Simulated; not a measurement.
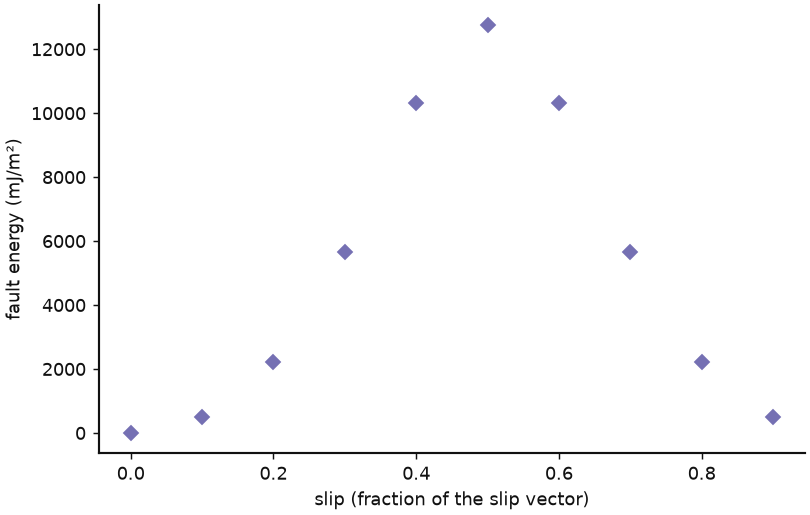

The picture above shows the fault energy against slip for Ga₂AsP, space group R3m (No. 160).

Starting cell:
```xyz
12
Lattice="1.9651 -3.4037 0.0000 1.9651 -1.1346 -6.4173 9.8255 3.4037 0.0000" Properties=species:S:1:pos:R:3 pbc="T T T"
Ga    2.9030   -0.3559   -0.0471
Ga    6.8332   -0.3559   -0.0471
Ga   10.7634   -0.3559   -0.0471
Ga    2.9030   -2.6250   -3.1607
Ga    4.8681    0.7787   -3.1607
Ga    8.7983    0.7787   -3.1607
P     2.9030   -2.6250   -0.8018
P     4.8681    0.7787   -0.8018
P     8.7983    0.7787   -0.8018
As   10.7634    1.9133   -4.0121
As    4.8681   -1.4904   -4.0121
As    8.7983   -1.4904   -4.0121
```

Computed with an electronic-structure code: rigid slide of a crystal across a plane by tilting cell vector c, one fault a cell, unrelaxed, by plane-wave density functional theory with PAW datasets, free energies less that of the undisturbed cell; scalar-relativistic. Level: PBEsol, no spin polarisation.

```tsv
setting	value
wave cutoff	420 eV
k mesh	7×4×3
occupations	Gaussian
smearing width	0.05 eV
k shift	(0, 0, 0) (mesh steps)
start	as given
height of the cut	0 (fraction of cell vector c)
slip vector	(1, 0) (multiples of cell vectors a and b)
```

The points at slip 0.6, 0.7, 0.8 and 0.9 follow from computed ones by symmetry.

Question: How high is the barrier to slip, and is there a metastable fault?

Answer: The highest fault energy among the points, a lower bound to the barrier to rigid slip along this vector, is 12700 mJ/m² at slip 0.5; no local minimum, hence no metastable fault, shows among the points.

Question: What does the calculation give for the spacing at cut?

Answer: 1.27 Å.

Keep in mind: atoms far too close at some points of the scan; gap closes along the scan on a mesh chosen for the insulator; odd k mesh can miss points on the zone edge; reference crystal is not relaxed.

The computed values:

```
slip (fraction of the slip vector)  fault energy (mJ/m²)
                               0.0                   0.0
                               0.1                 488.4
                               0.2                2212.1
                               0.3                5672.6
                               0.4               10312.6
                               0.5               12744.8
                               0.6               10312.6
                               0.7                5672.6
                               0.8                2212.1
                               0.9                 488.4
```

Cost: 6 of the runs behind this (PBEsol single point; inputs of 12 atoms) needed 45 to 84 s of wall time each (median 67 s), on 2 threads of Arm Neoverse V2. Launch command: `dft run input.yaml --threads 2 --pin off --max-ram 5120MiB --backend cpu --events-out ev --progress --plain --runs-dir out`. The hosts were shared, and the program was a development build.
